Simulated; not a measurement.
The input:

```yaml
crystal:
  lattice:
    - [0.0, 3.205, 3.205]
    - [3.205, 0.0, 3.205]
    - [3.205, 3.205, 0.0]
  atoms:
    - { symbol: Te, position: [0.75, 0.75, 0.75] }
    - { symbol: Cd, position: [0.0, 0.0, 0.0] }
kpoints:
  mp_grid: { grid: [7, 7, 7] }
  band_path:
    path:
      - [0.0, 0.0, 0.0]
      - [0.5, 0.0, 0.5]
      - [0.5, 0.25, 0.75]
      - [0.375, 0.375, 0.75]
      - [0.0, 0.0, 0.0]
      - [0.5, 0.5, 0.5]
      - [0.625, 0.25, 0.625]
      - [0.5, 0.25, 0.75]
    npoints: 8
scf:
  occupations: { method: fermi_dirac, width: 0.05 }
hamiltonian:
  xc: r2scan
  pseudopotentials: { kind: all_electron, lapw: { basis_error: 0.001 } }
output:
  forces: true
  stress: true
  eigenvalues: true
```

System: zincblende CdTe, space group F-43m, 2 atoms in the primitive cell.

Level of theory: r2SCAN, all-electron LAPW, no spin polarisation, no spin-orbit coupling, 7×7×7 k mesh, Fermi-Dirac smearing of 0.05 eV.

What does the calculation give for the electronic structure? The path is Γ–X–W–K–Γ–L–U–W.

A semiconductor. The gap along this path is 1.39 eV and direct: both edges lie at Γ. Three bands meet at the valence-band top at Γ: it is triply degenerate (spin aside). The direct gaps are 1.39 eV at Γ, 3.12 eV at L and 4.89 eV at K.

Spin-orbit coupling is left out, which matters for Te. LDA, GGA and most meta-GGA functionals understate gaps. The cell is at 3 GPa in this functional.

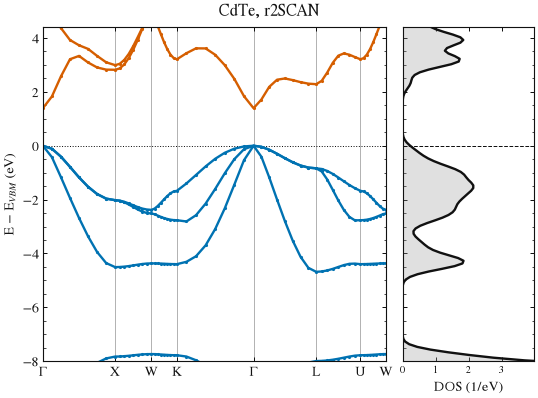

Band structure and density of states. Energies are counted from the top of the valence band. The path runs straight from each named point to the next. The DOS curve is built from the levels of the k mesh with Gaussians 0.55 eV wide, which also blur the band edges; ripples of that width can come from the mesh.

Run time: the r2SCAN band structure behind this (2 atoms in its input) needed 61 s on one thread of Intel Xeon at 2.5 GHz (Skylake/Cascade Lake), with a peak memory of 0.4 GiB. The command was `dft run input.yaml --threads 1 --pin off --max-ram 3072MiB --backend cpu --events-out ev --progress --plain --runs-dir out`. The host was shared, so the time is rough. The program was a development build.
